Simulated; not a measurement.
Input of the run:

```
crystal:
  lattice:
    - [-3.36971331, 3.36971331, 3.81249787]
    - [3.36971331, -3.36971331, 3.81249787]
    - [3.36971331, 3.36971331, -3.81249787]
  atoms:
    - { symbol: Cr, position: [0.0, 0.0, 0.0] }
    - { symbol: K, position: [0.5, 0.5, 0.0] }
    - { symbol: K, position: [0.75, 0.25, 0.5] }
    - { symbol: K, position: [0.25, 0.75, 0.5] }
    - { symbol: O, position: [0.31733, 0.31733, 0.26966] }
    - { symbol: O, position: [0.68267, 0.95233, 0.0] }
    - { symbol: O, position: [0.04767, 0.04767, 0.73034] }
    - { symbol: O, position: [0.95233, 0.68267, 0.0] }
    - { symbol: O, position: [0.21971, 0.21971, 0.41322] }
    - { symbol: O, position: [0.78029, 0.19351, 0.0] }
    - { symbol: O, position: [0.80649, 0.80649, 0.58678] }
    - { symbol: O, position: [0.19351, 0.78029, 0.0] }
kpoints:
  mp_grid: { grid: [4, 4, 4], shift: [0, 0, 0] }
  band_path:
    path:
      - [0.0, 0.0, 0.0]
      - [0.0, 0.0, 0.5]
      - [0.25, 0.25, 0.25]
      - [0.0, 0.5, 0.0]
      - [0.0, 0.0, 0.0]
      - [0.5, 0.5, -0.5]
      - [0.445302, 0.554698, -0.445302]
      - [-0.445302, 0.445302, 0.445302]
      - [0.0, 0.0, 0.0]
      - [0.0, 0.0, 0.5]
      - [-0.390604, 0.390604, 0.5]
    npoints: 6
magnetization:
  spin_polarized: true
scf:
  occupations: { method: fermi_dirac }
  lower_state_search: "off"
  max_iter: 200
hamiltonian:
  pseudopotentials: { kind: paw }
  xc: pbe
  hubbard:
    projectors: all-electron-ortho-atomic
    sites: [{ species: Cr, l: d, u_eff: 4.17 }]
basis:
  ecutwfc: 420
  fft_grid_basis: typed
output:
  forces: true
  stress: true
  eigenvalues: true
  bader: true
  populations: true
  elf: true
  write_potential: true
  volumetric_format: npy
  dos:
    e_range: [-12, 8]
    de: 0.05
    projected: { site_lists: { Cr: [Cr], K: [K], O: [O] } }
checkpoint:
  read: saved_state
```

What Bader charges does it give?

The Bader charges are Cr +1.99 e, K +0.87 e and O −0.57 e. Summed over the cell, K gives up most (2.6 e) and O takes most (4.6 e). K has the largest basins, 19.0 Å³ on average, and Cr the smallest, 6.6 Å³.

The atoms aren't at rest in this cell (largest force 0.6 eV/Å), so the relaxed material can differ.

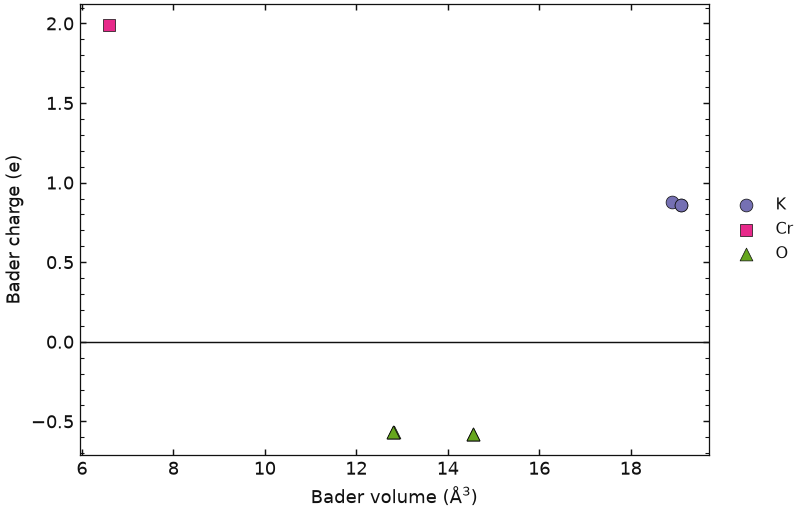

Bader charges of the atoms (positive: electrons lost), against the volumes of their basins.

Source: calculation with the program.

Cost: the run behind this (12 atoms in its input) needed 58 s on 2 threads (processor not recorded). The program was a development build.
